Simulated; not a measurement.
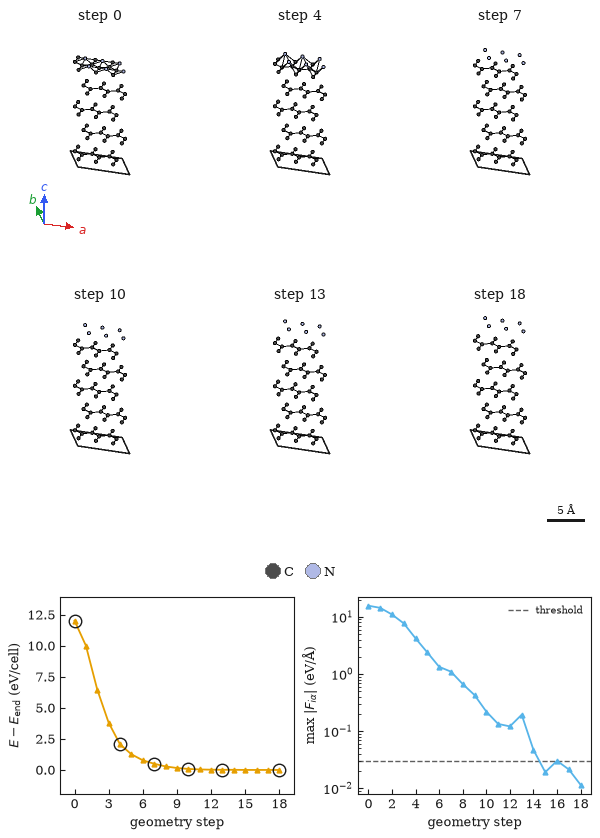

Frames of a constrained relaxation of a slab of composition C10N (cut from the Fmmm phase), marked on the history of the run. Style: ball-and-stick. Shown: the 3 × 2 repeat of the cell, outlined in the plane, without the vacuum, from a free direction.

Case: N put at a hollow C-C site. The slab is the (0 0 1) face of C with N on it. 4 atoms are held fixed.

The calculation used DFT PBE+D3(BJ), scalar-relativistic, plane waves, PAW.

Input
```yaml
crystal:
  lattice:
    - [2.4655379968, 0.0, 0.0]
    - [-1.2327689984, 2.1341461181, 0.0]
    - [0.0, 0.0, 32.5979680033]
  atoms:
    - { symbol: C, position: [0.0833101796, 0.1666203592, 0.2607524494] }
    - { symbol: C, position: [0.4166898204, 0.8333796408, 0.2607524494] }
    - { symbol: C, position: [0.5833101796, 0.1666203592, 0.3650391026] }
    - { symbol: C, position: [0.9166898204, 0.8333796408, 0.3650391026] }
    - { symbol: C, position: [0.0833101796, 0.1666203592, 0.4693232413] }
    - { symbol: C, position: [0.4166898204, 0.8333796408, 0.4693232413] }
    - { symbol: C, position: [0.5833101796, 0.1666203592, 0.5736098945] }
    - { symbol: C, position: [0.9166898204, 0.8333796408, 0.5736098945] }
    - { symbol: C, position: [0.0833101796, 0.1666203592, 0.6778940332] }
    - { symbol: C, position: [0.4166898204, 0.8333796408, 0.6778940332] }
    - { symbol: "N", position: [0.75, 0.5, 0.6895512015] }
basis:
  ecutwfc: 420
kpoints:
  mp_grid: { grid: [12, 12, 1] }
hamiltonian:
  xc: pbe
  dispersion: d3bj
scf:
  occupations: { method: gaussian, width: 0.1 }
output:
  forces: true
  eigenvalues: true
relax:
  adjacent_minimum: "off"
  f_tol: 0.03
  max_steps: 70
  constraints: [{ sites: [0, 1, 2, 3] }]
efield:
  axis: 3
  dipole_correction: true
  ramp_width: 0.04
```

Launched with:
```bash
dft run input.yaml --threads 1 --pin off --max-ram 2560MiB --backend cpu --events-out ev --progress --plain --runs-dir out
```

### Describe the path.

After 18 geometry steps the energy has fallen by 12.024 eV per cell of the calculation. The largest force component goes from 16 to 0.011 eV/Å. The largest move is that of N11, 2.92 Å along the normal (+c). Largest moves by element: N 2.92 Å, C 0.01 Å. The lattice vectors keep their values. Among the contacts that change: C10–N11 1.473 → 3.581 Å. Near contacts open: C10–N11 (1.47 → 3.58 Å), C9–N11 (1.47 → 3.58 Å). From step 0 to 4: N11 moves most (0.69 Å), energy −9.959 eV per cell of the calculation. From step 4 to 7: N11 moves most (0.58 Å), energy −1.566 eV per cell of the calculation. From step 7 to 10: N11 moves most (0.59 Å), energy −0.416 eV per cell of the calculation. From step 10 to 13: N11 moves most (0.58 Å), energy −70.9 meV per cell of the calculation. From step 13 to 18: N11 moves most (0.47 Å), energy −11.2 meV per cell of the calculation.

```json
{"step": "0", "E − E(0), meV/atom": "0.00", "largest force component, eV/Å": "15.6716"}
{"step": "1", "E − E(0), meV/atom": "-182.72", "largest force component, eV/Å": "14.3727"}
{"step": "2", "E − E(0), meV/atom": "-504.73", "largest force component, eV/Å": "10.9996"}
{"step": "3", "E − E(0), meV/atom": "-746.74", "largest force component, eV/Å": "7.6861"}
{"step": "4", "E − E(0), meV/atom": "-905.40", "largest force component, eV/Å": "4.2055"}
{"step": "5", "E − E(0), meV/atom": "-978.43", "largest force component, eV/Å": "2.3803"}
{"step": "6", "E − E(0), meV/atom": "-1022.35", "largest force component, eV/Å": "1.3358"}
{"step": "7", "E − E(0), meV/atom": "-1047.75", "largest force component, eV/Å": "1.0988"}
{"step": "8", "E − E(0), meV/atom": "-1067.33", "largest force component, eV/Å": "0.6666"}
{"step": "9", "E − E(0), meV/atom": "-1078.77", "largest force component, eV/Å": "0.4279"}
{"step": "10", "E − E(0), meV/atom": "-1085.61", "largest force component, eV/Å": "0.2200"}
{"step": "11", "E − E(0), meV/atom": "-1089.50", "largest force component, eV/Å": "0.1338"}
{"step": "12", "E − E(0), meV/atom": "-1091.20", "largest force component, eV/Å": "0.1211"}
{"step": "13", "E − E(0), meV/atom": "-1092.05", "largest force component, eV/Å": "0.1939"}
{"step": "14", "E − E(0), meV/atom": "-1092.12", "largest force component, eV/Å": "0.0469"}
{"step": "15", "E − E(0), meV/atom": "-1092.96", "largest force component, eV/Å": "0.0191"}
{"step": "16", "E − E(0), meV/atom": "-1093.04", "largest force component, eV/Å": "0.0302"}
{"step": "17", "E − E(0), meV/atom": "-1093.03", "largest force component, eV/Å": "0.0213"}
{"step": "18", "E − E(0), meV/atom": "-1093.07", "largest force component, eV/Å": "0.0115"}
```

Limits of the set-up: the cell has an odd number of electrons but was run without spin polarisation; the periodic images lie only 2.5 Å apart, so the values are limited by the cell's size.

Cost: the PBE+D3(BJ) relaxation behind this (11 atoms in its input) took 6 min of wall time on one thread of Intel Xeon Platinum 8488C (Sapphire Rapids), with a peak memory of 0.61 GiB. The host was shared, and the program was a development build.
